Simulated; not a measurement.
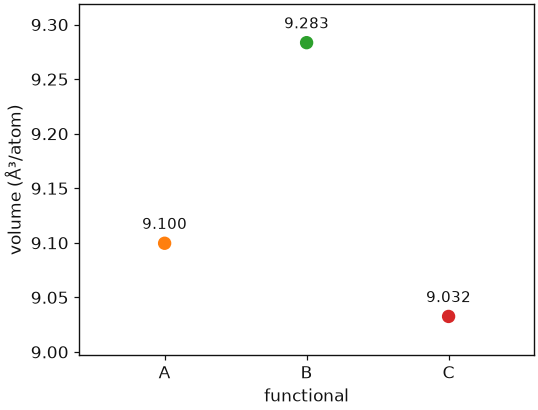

The figure shows the volume by functional for NbB₂, space group P6/mmm (No. 191). The labels are replaced by letters. In alphabetical order the cases are: PBE; PBE+D3(BJ); PBEsol.

The cell holds 3 atoms.

Method: volume and cell lengths of one structure relaxed by several density functionals; plane waves with PAW datasets, Γ-centred k mesh. All runs: no spin polarisation.

```tsv
setting	value
occupations	Gaussian
smearing width	0.1 eV
```

The space group named is that of the starting cell.

Q: Which letter stands for which functional?

A: A: PBEsol (9.10 Å³/atom); B: PBE (9.28 Å³/atom); C: PBE+D3(BJ) (9.03 Å³/atom).

Time and hardware: 3 of the runs behind this took 83 s to 2 min of wall time each, on one thread of Intel Xeon at 2.5 GHz (Skylake/Cascade Lake). Shared hosts; development build.
